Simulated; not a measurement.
## Geometry relaxation, with input and output: Cu (part 1 of 2)

System: Cu (slab, 8 atoms in the cell).
Method: DFT PBEsol, scalar-relativistic, plane waves, PAW, no spin polarisation.

The structure derives from a Materials Project entry. The input holds or restrains some coordinates. It belongs to a series of runs on one base structure; here: clean slab, lower half held.

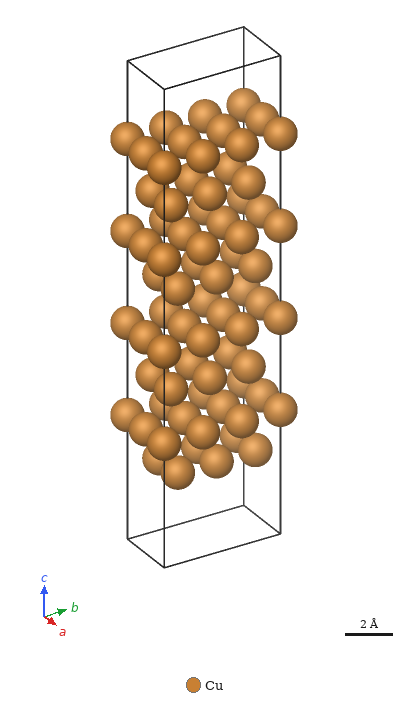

Fig. 1: The input geometry (spheres-only view of the 2 × 3 repeat of the cell, with the vacuum cut short, seen slightly off an axis). An atom can appear more than once, as a periodic image.

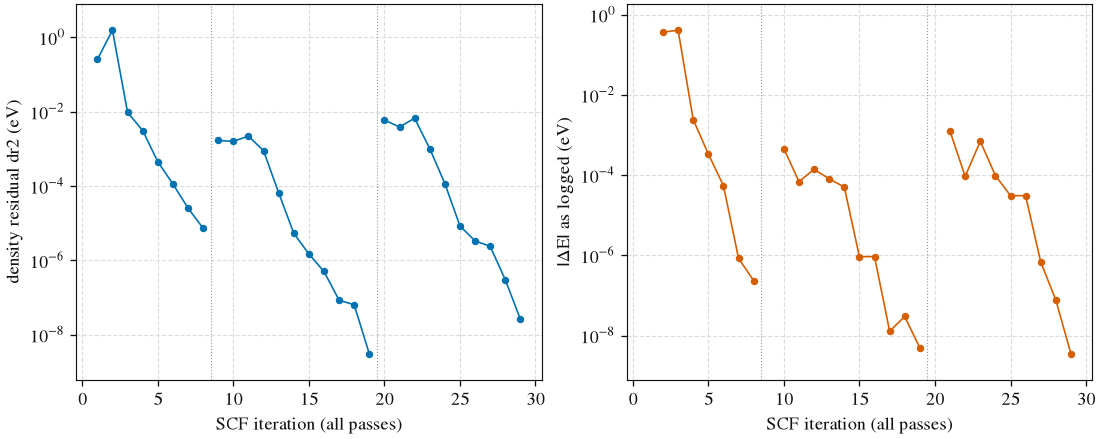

Fig. 2: Convergence of the self-consistent field: density residual dr2 and size of the energy change against the SCF iteration. The dotted lines part the SCF passes of the relaxation: geometry steps, rejected trials and re-solves on a re-selected basis. The passes take 8, 11 and 10 iterations.

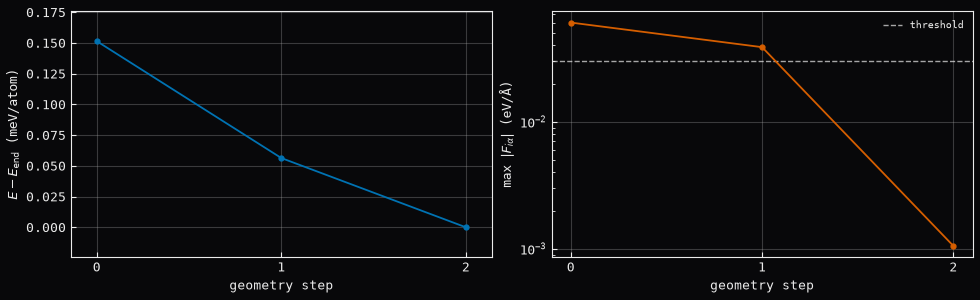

Fig. 3: Progress of the restrained relaxation, step by step (the first geometry is step 0 here and step 1 in the log).

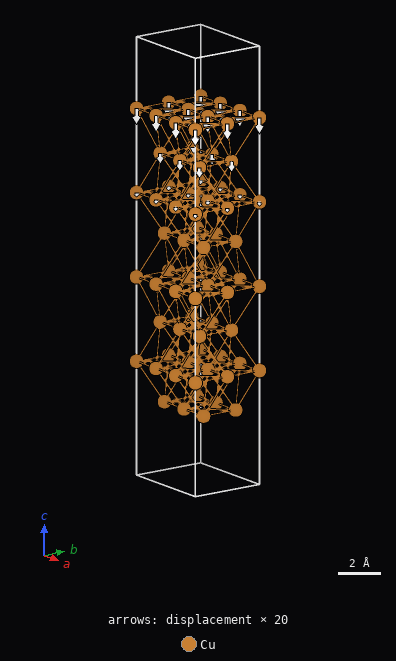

Fig. 4: The starting structure with the displacements as white arrows, magnified 20 times (ball-and-stick view of the 3 × 2 repeat of the cell, with the vacuum cut short, seen slightly off an axis). The atom that moves furthest is Cu8 (0.042 Å). The lattice vectors keep their values. Among the contacts that change: Cu5–Cu6 2.521 → 2.514 Å. After 2 geometry steps the energy has fallen by 0.2 meV per atom. The largest force component left free by the constraints goes from 0.06 to 0.0011 eV/Å. (Atoms are counted from 1 in the order of the input.)

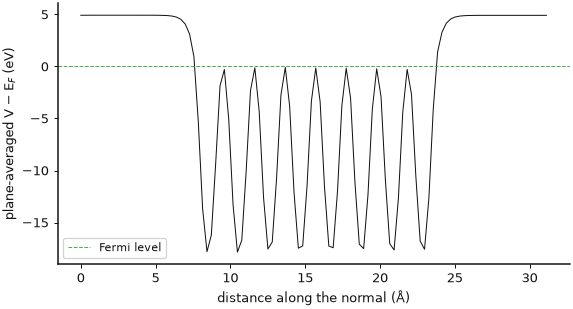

Fig. 5: Plane average of the electrostatic potential energy of an electron across the cell, from the Fermi level. The vacuum level lies 4.92 eV above the Fermi level.

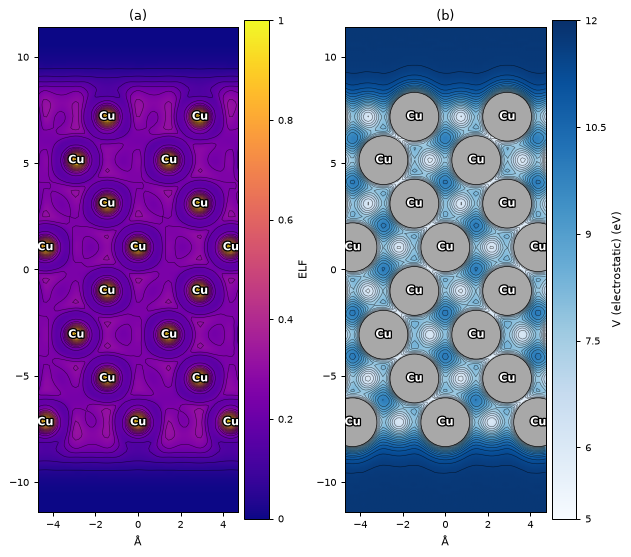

Fig. 6: (a) electron localisation function; (b) electrostatic potential (local pseudopotential plus Hartree) felt by an electron on the (110) plane of the calculation cell, a cut from vacuum to vacuum. Grey discs, where drawn, cover atomic cores. The section cuts through Cu sites. Cu–Cu (2.51 Å): the ELF is about 0.20 at the midpoint; no shared electron pair. The strong features right at Cu lie inside the PAW spheres (semicore, d or f shells) and say nothing about bonding. The fields are those of the smooth PAW valence density.

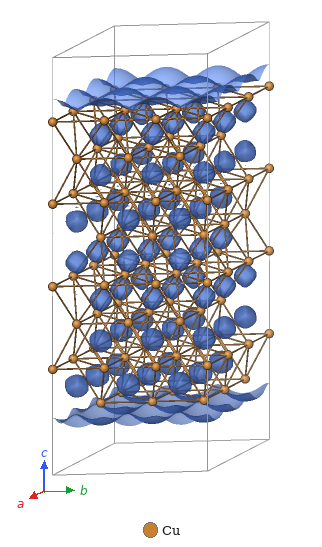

Fig. 7: Isosurface of the valence pseudo-density at 0.2 e/Å³ (blue), seen slightly off an axis. Sticks mark near contacts. At this value the density is joined into sheets; it holds about 100 % of the electrons treated as valence (semicore included). On the grid the lowest density along these lines, outside the cores, is 0.3 e/Å³ (Cu–Cu, 2.51 Å).

These pictures come from the run below.

**Input file**
```yaml
crystal:
  lattice:
    - [2.5197984277, 0.0, 0.0]
    - [-1.2598992139, 2.1822094508, 0.0]
    - [0.0, 0.0, 31.4116958754]
  atoms:
    - { symbol: Cu, position: [0.3333333333, 0.6666666667, 0.2705998439] }
    - { symbol: Cu, position: [0.0, 0.0, 0.3361427456] }
    - { symbol: Cu, position: [0.6666666667, 0.3333333333, 0.4016856474] }
    - { symbol: Cu, position: [0.0, 0.0, 0.4672285491] }
    - { symbol: Cu, position: [0.3333333333, 0.6666666667, 0.5327714509] }
    - { symbol: Cu, position: [0.0, 0.0, 0.5983143526] }
    - { symbol: Cu, position: [0.6666666667, 0.3333333333, 0.6638572544] }
    - { symbol: Cu, position: [0.0, 0.0, 0.7294001561] }
basis:
  ecutwfc: 420
kpoints:
  mp_grid: { grid: [12, 12, 1] }
hamiltonian:
  xc: pbesol
scf:
  occupations: { method: gaussian, width: 0.1 }
output:
  forces: true
  eigenvalues: true
  write_density: true
  write_potential: true
  elf: true
  volumetric_format: npy
relax:
  adjacent_minimum: "off"
  f_tol: 0.03
  max_steps: 70
  constraints: [{ sites: [0, 1, 2, 3] }]
efield:
  axis: 3
  dipole_correction: true
  ramp_width: 0.04
```

Run as:
```bash
dft run input.yaml --threads 2 --pin off --max-ram 5120MiB --backend cpu --events-out ev --progress --plain --runs-dir out
```

**Log**
```
Engine: dft, x86_64-unknown-linux-gnu
Pseudopotentials: kind: paw
Pseudopotential: Cu, paw, valence charge 19, recommended cutoff 420 eV (normal), Cu.paw
Functional definition: PBEsol
  exchange = pbesol_x
  correlation = pbesol_c
Crystal: 8 atoms, lattice volume = 172.724 Å³
Basis set: ecut = 420 eV, 3399 PW (Γ), exchange–correlation on 36×36×432 points (8 copies of the dense FFT grid, shifted against one another)
Bands: 92, of which v1, the nominal top of the filled ones, is band 76 counted from 1 (75 counted from 0)
Symmetry: 6 space group operations
Space group: P3m1 (ITA 156), of the structure as read, at distance tolerance 5.6e-5 Å
k-points: 19 of 144 (time reversal used)
Non-local potential: Cu, projectors of the file, l = 0: 3, l = 1: 2, l = 2: 3, l = 3: 1
PAW form: soft (Blöchl's): semilocal exchange-correlation on the pseudo side does not see the compensation charge
PAW frozen core: Cu, regenerated for the run's functional, and the local potential with it (the file was generated under x = pbe(κ = 0.804, μ = 0.2195149727645171), c = pbe(β = 0.06672455060314922))
PAW one-centre angular grid: Cu, 590 points (default); XC on 64 Gauss nodes
Initial density: superposition of atomic densities (neutral atoms: chi_scale 0, normalization atom), corrected by the library's trained network
Initial wavefunctions: pseudopotential atomic-orbital guess
Functional: x = pbesol(κ = 0.804, μ = 0.12345679012345678), c = pbesol(β = 0.046)
SCF iter   1: F=—  HF=-52709.013321 eV  |F-HF|=—  |Δ(HF+E_count)|=         —  Δρ=1.57e-2  dr2=2.54e-1  ethr=1.77e-3  p=-0.001 e·Å  D=-8.43e-4 V/Å  ΔV_dip=0.03 eV  dr2_dipole=7.92e-3  V_vac-E_F(+/−)=4.81/4.78 eV  ⟨swp⟩=6.9  Hψ=6985  notcnv=0  defer=63
efield: sawtooth ramp at fractional position 0.9800 (placed from the atoms, in the widest stretch of the axis that holds none; the zero of the levels goes with the place), width 0.0400; the density the first Hamiltonian is built on has a dipole p = -0.001 e·Å; the dipole correction subtracts the counter field D = -8.43e-4 V/Å, which shifts the + side's vacuum level by +0.03 eV against the − side's; the planar-averaged density in the ramp window peaks in size at 3.8e-5 e/Å³
preconditioner: auto → LDOS  [metal: Δε(μ)=0.030 eV  Ē_g=9.392 eV  σ=0.100 eV  W_gap=0.16  n_scr=26 (ndim 8)  ℏωp=26.5 eV  f_vac=0.454  D(μ)=5.14/eV (n_scr^D=22)  β→1.0]
SCF iter   2: F=—  HF=-52709.380356 eV  |F-HF|=—  |Δ(HF+E_count)|=   3.67e-1  Δρ=4.12e-2  dr2=1.56e0  ethr=1.67e-4  p=-0.000 e·Å  D=-3.30e-5 V/Å  ΔV_dip=0.00 eV  dr2_dipole=2.83e-3  V_vac-E_F(+/−)=4.98/4.98 eV  ⟨swp⟩=3.0  Hψ=4235  notcnv=0  defer=155
SCF iter   3: F=—  HF=-52708.967973 eV  |F-HF|=—  |Δ(HF+E_count)|=   4.12e-1  Δρ=2.93e-3  dr2=9.60e-3  ethr=1.67e-4  p=0.000 e·Å  D=5.41e-5 V/Å  ΔV_dip=-0.00 eV  dr2_dipole=2.59e-4  V_vac-E_F(+/−)=4.90/4.91 eV  ⟨swp⟩=2.6  Hψ=3383  notcnv=0  defer=155
SCF iter   4: F=—  HF=-52708.965552 eV  |F-HF|=—  |Δ(HF+E_count)|=   2.42e-3  Δρ=1.16e-3  dr2=3.12e-3  ethr=6.32e-6  p=0.000 e·Å  D=1.05e-4 V/Å  ΔV_dip=-0.00 eV  dr2_dipole=5.95e-4  V_vac-E_F(+/−)=4.90/4.91 eV  ⟨swp⟩=2.8  Hψ=3592  notcnv=0  defer=155
SCF iter   5: F=—  HF=-52708.965214 eV  |F-HF|=—  |Δ(HF+E_count)|=   3.38e-4  Δρ=5.59e-4  dr2=4.52e-4  ethr=2.05e-6  p=0.000 e·Å  D=2.83e-6 V/Å  ΔV_dip=-0.00 eV  dr2_dipole=1.73e-6  V_vac-E_F(+/−)=4.92/4.92 eV  ⟨swp⟩=2.0  Hψ=2418  notcnv=0  defer=155
SCF iter   6: F=—  HF=-52708.965159 eV  |F-HF|=—  |Δ(HF+E_count)|=   5.49e-5  Δρ=1.61e-4  dr2=1.14e-4  ethr=2.97e-7  p=0.000 e·Å  D=6.59e-5 V/Å  ΔV_dip=-0.00 eV  dr2_dipole=2.77e-5  V_vac-E_F(+/−)=4.92/4.92 eV  ⟨swp⟩=2.1  Hψ=2502  notcnv=0  defer=155
SCF iter   7: F=—  HF=-52708.965160 eV  |F-HF|=—  |Δ(HF+E_count)|=   8.44e-7  Δρ=8.74e-5  dr2=2.56e-5  ethr=7.49e-8  p=0.000 e·Å  D=3.44e-5 V/Å  ΔV_dip=-0.00 eV  dr2_dipole=2.16e-7  V_vac-E_F(+/−)=4.93/4.93 eV  ⟨swp⟩=2.1  Hψ=2281  notcnv=0  defer=155
SCF iter   8: F=-52708.965155 eV  HF=-52708.965160 eV  |F-HF|=5.13e-6  |Δ(HF+E_count)|=   2.35e-7  Δρ=2.78e-5  dr2=7.35e-6  ethr=1.48e-8  p=0.000 e·Å  D=2.07e-5 V/Å  ΔV_dip=-0.00 eV  dr2_dipole=6.76e-8  V_vac-E_F(+/−)=4.93/4.93 eV  ⟨swp⟩=20.9  Hψ=19496  notcnv=0
SCF 1 converged in 8 iterations: F = -52708.965155 eV  dr2 = 7.35e-6
  greatest PAW one-centre occupation: 1.000 electrons in one spin orbital (limit 2), on the Cu atom at site 7 (counted from 0), in its partial waves of l = 0
relax step   1: F+E_penalty+E_count = -52708.96515527 eV  Δ(F+E_penalty+E_count) = +0.000e0 eV  max|allowed force component| = 6.046e-2 eV/Å  Δτ_max = 0.0000 Å  (8 SCF iters, dr2 threshold 2.25e-5 eV, accepted)
Initial density: handed on by an earlier stage of this run
Initial wavefunctions: those handed on with the density
iter 1 solved again at ethr=1.25e-6 eV; its pass at ethr=3.10e-3 eV (dr2=1.90e-3 eV) is discarded
SCF iter   1: F=—  HF=-52708.966612 eV  |F-HF|=—  |Δ(HF+E_count)|=         —  Δρ=1.35e-3  dr2=1.69e-3  ethr=1.25e-6  p=0.000 e·Å  D=2.14e-5 V/Å  ΔV_dip=-0.00 eV  dr2_dipole=1.08e-4  V_vac-E_F(+/−)=4.93/4.93 eV  ⟨swp⟩=2.8  Hψ=5169  notcnv=0  defer=154
efield: sawtooth ramp at fractional position 0.9800 (handed on by an earlier solve), width 0.0400; the density the first Hamiltonian is built on has a dipole p = 0.000 e·Å; the dipole correction subtracts the counter field D = 2.14e-5 V/Å, which shifts the + side's vacuum level by -0.00 eV against the − side's; the planar-averaged density in the ramp window peaks in size at 1.6e-5 e/Å³
preconditioner: auto → LDOS  [metal: Δε(μ)=0.015 eV  Ē_g=9.561 eV  σ=0.100 eV  W_gap=0.08  n_scr=26 (ndim 8)  ℏωp=26.5 eV  f_vac=0.454  D(μ)=4.75/eV (n_scr^D=22)  β→1.0]
SCF iter   2: F=—  HF=-52708.966154 eV  |F-HF|=—  |Δ(HF+E_count)|=   4.58e-4  Δρ=1.02e-3  dr2=1.59e-3  ethr=1.11e-6  p=-0.000 e·Å  D=-3.61e-4 V/Å  ΔV_dip=0.01 eV  dr2_dipole=2.25e-4  V_vac-E_F(+/−)=4.94/4.93 eV  ⟨swp⟩=2.1  Hψ=3004  notcnv=0  defer=154
SCF iter   3: F=—  HF=-52708.966085 eV  |F-HF|=—  |Δ(HF+E_count)|=   6.93e-5  Δρ=1.12e-3  dr2=2.21e-3  ethr=1.05e-6  p=0.000 e·Å  D=2.32e-4 V/Å  ΔV_dip=-0.01 eV  dr2_dipole=6.16e-4  V_vac-E_F(+/−)=4.92/4.93 eV  ⟨swp⟩=2.2  Hψ=2986  notcnv=0  defer=154
SCF iter   4: F=—  HF=-52708.965945 eV  |F-HF|=—  |Δ(HF+E_count)|=   1.40e-4  Δρ=7.10e-4  dr2=8.91e-4  ethr=1.05e-6  p=0.000 e·Å  D=2.28e-4 V/Å  ΔV_dip=-0.01 eV  dr2_dipole=2.36e-4  V_vac-E_F(+/−)=4.92/4.93 eV  ⟨swp⟩=1.4  Hψ=1638  notcnv=0  defer=154
SCF iter   5: F=—  HF=-52708.965864 eV  |F-HF|=—  |Δ(HF+E_count)|=   8.08e-5  Δρ=1.68e-4  dr2=6.63e-5  ethr=5.86e-7  p=0.000 e·Å  D=1.80e-4 V/Å  ΔV_dip=-0.01 eV  dr2_dipole=2.15e-5  V_vac-E_F(+/−)=4.92/4.93 eV  ⟨swp⟩=2.0  Hψ=2125  notcnv=0  defer=154
SCF iter   6: F=—  HF=-52708.965914 eV  |F-HF|=—  |Δ(HF+E_count)|=   5.05e-5  Δρ=4.50e-5  dr2=5.38e-6  ethr=4.36e-8  p=0.000 e·Å  D=1.83e-4 V/Å  ΔV_dip=-0.01 eV  dr2_dipole=3.73e-7  V_vac-E_F(+/−)=4.92/4.93 eV  ⟨swp⟩=2.1  Hψ=2432  notcnv=0  defer=154
SCF iter   7: F=—  HF=-52708.965915 eV  |F-HF|=—  |Δ(HF+E_count)|=   9.29e-7  Δρ=1.73e-5  dr2=1.49e-6  ethr=3.54e-9  p=0.000 e·Å  D=1.75e-4 V/Å  ΔV_dip=-0.01 eV  dr2_dipole=4.77e-8  V_vac-E_F(+/−)=4.92/4.93 eV  ⟨swp⟩=2.0  Hψ=2751  notcnv=0  defer=154
SCF iter   8: F=—  HF=-52708.965916 eV  |F-HF|=—  |Δ(HF+E_count)|=   9.33e-7  Δρ=1.70e-5  dr2=5.03e-7  ethr=9.82e-10  p=0.000 e·Å  D=1.73e-4 V/Å  ΔV_dip=-0.01 eV  dr2_dipole=1.77e-10  V_vac-E_F(+/−)=4.92/4.93 eV  ⟨swp⟩=2.2  Hψ=2255  notcnv=0  defer=154
iter 9 did not close the SCF: its close was put off until two iterations running show no level that it waits for move by more than its bar (scf_convergence_deferred on its scf_iter line)
SCF iter   9: F=-52708.965916 eV  HF=-52708.965916 eV  |F-HF|=6.43e-8  |Δ(HF+E_count)|=   1.29e-8  Δρ=5.25e-6  dr2=8.52e-8  ethr=6.58e-11  p=0.000 e·Å  D=1.71e-4 V/Å  ΔV_dip=-0.01 eV  dr2_dipole=2.87e-8  V_vac-E_F(+/−)=4.92/4.93 eV  ⟨swp⟩=15.7  Hψ=15371  notcnv=0
iter 10 did not close the SCF: its close was put off until two iterations running show no level that it waits for move by more than its bar (scf_convergence_deferred on its scf_iter line)
SCF iter  10: F=-52708.965916 eV  HF=-52708.965916 eV  |F-HF|=7.53e-8  |Δ(HF+E_count)|=   3.00e-8  Δρ=4.75e-6  dr2=6.39e-8  ethr=5.60e-11  p=0.000 e·Å  D=1.71e-4 V/Å  ΔV_dip=-0.01 eV  dr2_dipole=2.79e-8  V_vac-E_F(+/−)=4.92/4.93 eV  ⟨swp⟩=10.1  Hψ=12269  notcnv=0
SCF iter  11: F=-52708.965916 eV  HF=-52708.965916 eV  |F-HF|=8.37e-9  |Δ(HF+E_count)|=   4.92e-9  Δρ=9.10e-7  dr2=3.07e-9  ethr=4.20e-11  p=0.000 e·Å  D=1.72e-4 V/Å  ΔV_dip=-0.01 eV  dr2_dipole=1.02e-9  V_vac-E_F(+/−)=4.92/4.93 eV  ⟨swp⟩=9.4  Hψ=11921  notcnv=0
SCF 2 converged in 11 iterations: F = -52708.965916 eV  dr2 = 3.07e-9
relax step   2: F+E_penalty+E_count = -52708.96591627 eV  Δ(F+E_penalty+E_count) = -7.610e-4 eV  max|allowed force component| = 3.870e-2 eV/Å  Δτ_max = 0.0160 Å  (11 SCF iters, accepted)
```

Cost: a run of the PBEsol relaxation behind this (8 atoms in its input) took 53 s (wall time) on 2 threads of Intel Xeon Platinum 8259CL (Skylake/Cascade Lake), with a peak memory of 0.68 GiB. The host was shared, so the time is rough. The program was a development build.
